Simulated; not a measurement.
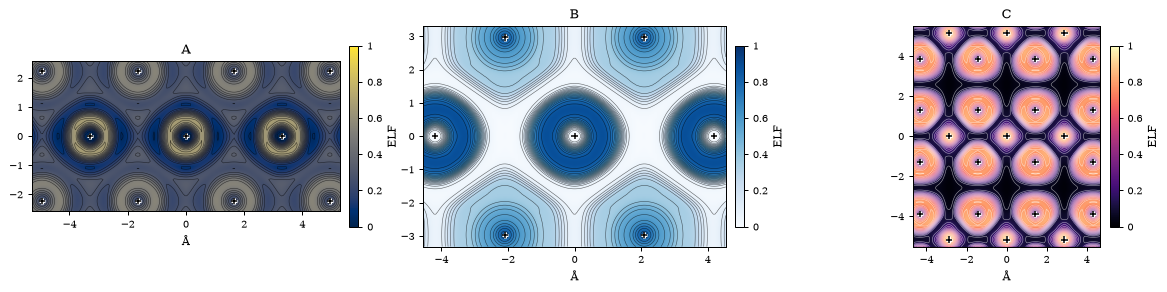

The ELF of 3 systems, each on a plane through atoms (crosses mark nuclei in the plane).

These are results of an electronic-structure code, DFT r2SCAN, scalar-relativistic, plane waves, PAW, not measurements.

System 1: RbAu, the (101̄) plane of the conventional cell. Space group Pm-3m.

```xyz
2
Lattice="4.1927 0.0000 0.0000 0.0000 4.1927 0.0000 0.0000 0.0000 4.1927" Properties=species:S:1:pos:R:3 pbc="T T T"
Rb    2.0964    2.0964    2.0964
Au    0.0000    0.0000    0.0000
```

System 2: CuO, the (010) plane of the cell of the magnetic structure. Space group Cccm; a cell that goes back to a database of computed crystals (as listed there, or changed since), not necessarily the ambient phase; spin-polarised.

```
CELL_PARAMETERS angstrom
2.03806 -2.04474 0.00000
2.03806 2.04474 0.00000
0.00000 0.00000 5.16112
ATOMIC_POSITIONS crystal
Cu 0.00000 0.50000 0.00000
Cu 0.50000 0.00000 0.50000
O 0.50000 0.50000 0.25000
O 0.50000 0.50000 0.75000
```

System 3: TiPd, the (11̄0) plane of the conventional cell. Space group P4/mmm; changed on purpose from its base cell (strain along c alone, the other axes held, atoms relaxed: +4.5 %); computed pressure about −7 GPa in this cell; computed without spin polarisation.

```
Ti Pd
1.0
     3.15539    0.00000    0.00000
     0.00000    3.15539    0.00000
     0.00000    0.00000    3.29738
Ti Pd
1 1
Direct
  0.50000 0.50000 0.50000
  0.00000 0.00000 0.00000
```

> Match each panel to its system.

Panel A is system 3, TiPd: the plane holds Ti and Pd. Ti–Pd (2.77 Å): the ELF is about 0.25 at the midpoint: no localised pair shows between them. Panel B is system 1, RbAu: the plane holds Rb and Au. Rb–Au (3.63 Å): the ELF is about 0.05 at the midpoint (no shared electron pair shows on this line). Panel C is system 2, CuO: the plane holds Cu and O. Cu–O (1.94 Å): the ELF peaks at about 0.85 in the valence shell of O, 0.6 Å from its nucleus, and is about 0.20 at the midpoint; no shared electron pair shows on this line.

Cost: of two of the runs behind this (inputs of 2 atoms), the shorter took 37 s of wall time and the longer 41 s, on one thread of Arm Neoverse V1. Of these: r2SCAN single point, 37 s. Launch command: `dft run input.yaml --threads 1 --pin off --max-ram 2560MiB --backend cpu --events-out ev --progress --plain --runs-dir out`. The hosts were shared, and the program was a development build.
